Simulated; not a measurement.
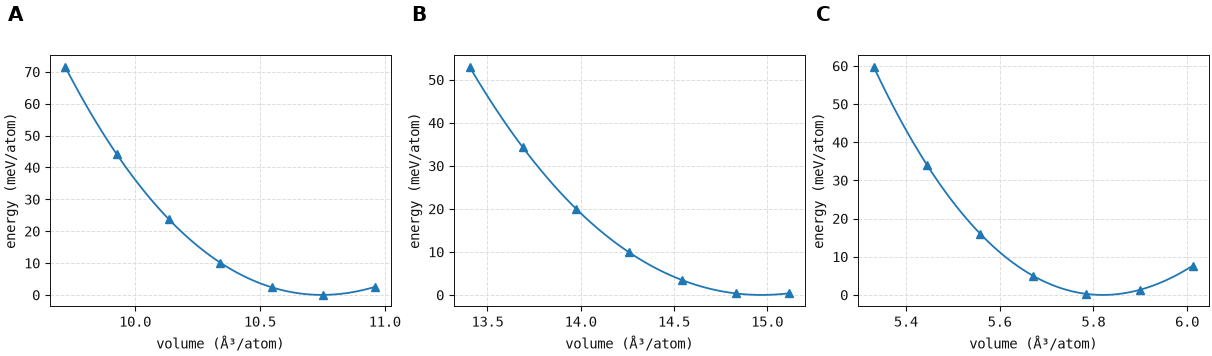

Each panel shows the energy against volume for one of these solids: BeS, F-43m (No. 216); C, Fd-3m (No. 227); SiC, P6_3mc (No. 186).

How it was computed, with an electronic-structure code: plane-wave DFT, no spin polarisation; energies at scaled volumes of the given cell, shape and fractions fixed, counted from the fit's minimum, third-order Birch-Murnaghan fit. Level: BLYP.

Which panel belongs to which solid?

A is SiC (energy from 0.00 meV/atom to 71.54 meV/atom, V0 10.75 Å³/atom, B0 198 GPa); B is BeS (energy from 0.36 meV/atom to 52.99 meV/atom, V0 14.97 Å³/atom, B0 87 GPa); C is C (energy from 0.27 meV/atom to 59.69 meV/atom, V0 5.82 Å³/atom, B0 408 GPa).

For BeS, limits of the calculation: the functional was run on potentials made for another functional.

For C, limits of the calculation: the functional was run on potentials made for another functional.

For SiC, limits of the calculation: the functional was run on potentials made for another functional; the atomic fractions, and in a volume scan the shape, are frozen while scaling, which makes layered, chain and framework solids too stiff.

Time and hardware: 3 timed runs behind this (BLYP equation of state; inputs of 2 to 4 atoms) needed 2.5 to 9 s of wall time each, on 2 threads of Arm Neoverse V1 or Arm Neoverse V2. The hosts were shared, and the program was a development build.
